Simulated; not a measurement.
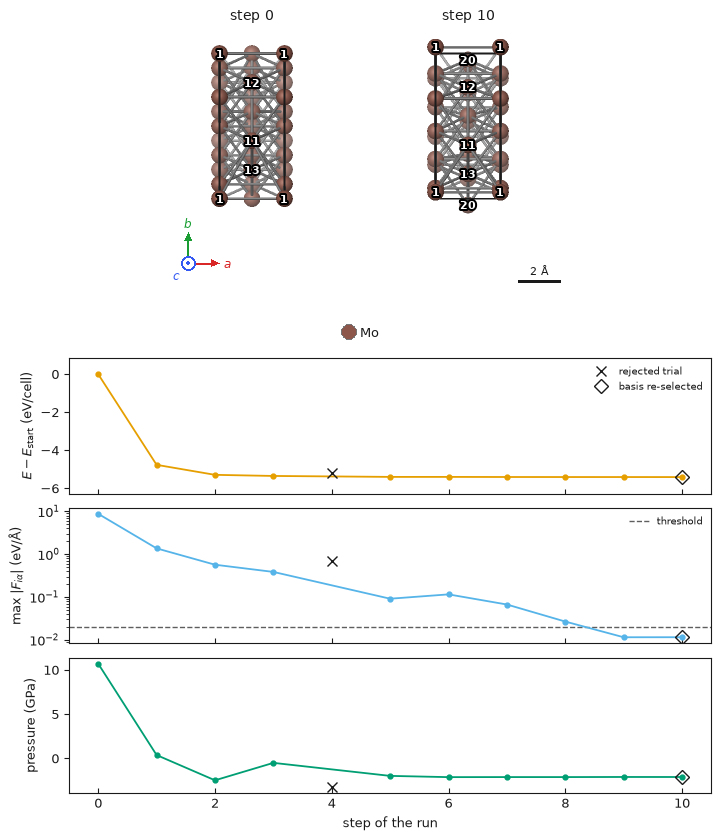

First and last geometry of a relaxation of an interface cell of composition Mo, with the history of the run. The picture is a ball-and-stick view of the cell of the calculation, seen along the c axis.

Case: symmetric tilt boundary Sigma 5 (2 1 0), mirror on a plane, shift [0.5, 0].

The calculation used an electronic-structure code, DFT PBE, scalar-relativistic, plane waves, PAW.

The input:
```yaml
crystal:
  lattice:
    - [3.1604413621, 0.0, 0.0]
    - [0.0, 7.0669617246, 0.0]
    - [0.0, 0.0, 14.4339234492]
  atoms:
    - { symbol: Mo, position: [0.0, 0.0, 0.0] }
    - { symbol: Mo, position: [0.0, 0.4, 0.097921563] }
    - { symbol: Mo, position: [0.0, 0.8, 0.1958431261] }
    - { symbol: Mo, position: [0.0, 0.2, 0.2937646891] }
    - { symbol: Mo, position: [0.0, 0.6, 0.3916862522] }
    - { symbol: Mo, position: [0.5, 0.7, 0.0489607815] }
    - { symbol: Mo, position: [0.5, 0.1, 0.1468823446] }
    - { symbol: Mo, position: [0.5, 0.5, 0.2448039076] }
    - { symbol: Mo, position: [0.5, 0.9, 0.3427254706] }
    - { symbol: Mo, position: [0.5, 0.3, 0.4406470337] }
    - { symbol: Mo, position: [0.5, 0.4, 0.8916862522] }
    - { symbol: Mo, position: [0.5, 0.8, 0.7937646891] }
    - { symbol: Mo, position: [0.5, 0.2, 0.6958431261] }
    - { symbol: Mo, position: [0.5, 0.6, 0.597921563] }
    - { symbol: Mo, position: [0.0, 0.7, 0.9406470337] }
    - { symbol: Mo, position: [0.0, 0.1, 0.8427254706] }
    - { symbol: Mo, position: [0.0, 0.5, 0.7448039076] }
    - { symbol: Mo, position: [0.0, 0.9, 0.6468823446] }
    - { symbol: Mo, position: [0.0, 0.3, 0.5489607815] }
    - { symbol: Mo, position: [0.5, 1.0, 0.5] }
basis:
  ecutwfc: 420
kpoints:
  mp_grid: { grid: [10, 6, 3] }
hamiltonian:
  xc: pbe
scf:
  occupations: { method: gaussian, width: 0.1 }
output:
  forces: true
  stress: true
  eigenvalues: true
  populations: true
  write_density: true
  write_potential: true
  elf: true
  volumetric_format: npy
relax:
  adjacent_minimum: "off"
  f_tol: 0.02
  max_steps: 60
  cell: { fix: [a, b, alpha, beta, gamma], stress_tol: 0.1 }
```

Run as
```bash
dft run input.yaml --threads 4 --pin off --max-ram 11264MiB --backend cpu --events-out ev --progress --plain --runs-dir out
```

What do the curves and the structures tell?

Answer. It converged. The largest moves relative to the cell, 0.33 Å, are those of Mo1 and Mo20. Mo1 goes roughly along +b. The volume changes by +1.8 %, with a unchanged at 3.160 Å, b unchanged at 7.067 Å, c 14.434 → 14.691 Å (+1.8 %). Some distances before and after: Mo10–Mo20 2.287 → 2.788 Å, Mo1–Mo11 3.596 → 3.159 Å, Mo10–Mo19 2.223 → 2.597 Å, Mo5–Mo19 3.106 → 3.416 Å. Over 8 accepted moves (10 points after the start) the energy falls by 5.403 eV per cell of the calculation. Largest force component: 8.8 eV/Å at the start, 0.011 eV/Å at the end. The pressure goes from 10.71 to −2.09 GPa. The line search rejected the trial step at point 4 of the run, counted from 0. At 1 point the geometry stayed and the basis and grid were re-selected for the new cell (energy shift of 1.6 meV per cell of the calculation at most each time). Cost: 22 min on 4 threads of Arm Neoverse V1 (shared host), peak memory 2.5 GiB.

```tsv
step	E − E(0), meV/atom	largest force component, eV/Å	pressure, GPa	volume, Å³/atom	note
0	0.00	8.7857	10.71	16.119	
1	-238.02	1.3694	0.39	16.342	
2	-264.30	0.5685	-2.47	16.442	
3	-267.22	0.3859	-0.50	16.298	
4	-258.81	0.6943	-3.24	16.476	rejected
5	-269.72	0.0913	-1.97	16.389	
6	-269.74	0.1153	-2.11	16.417	
7	-269.97	0.0668	-2.10	16.402	
8	-270.07	0.0267	-2.10	16.407	
9	-270.09	0.0115	-2.09	16.406	
10	-270.17	0.0115	-2.09	16.406	same geometry, new basis
```
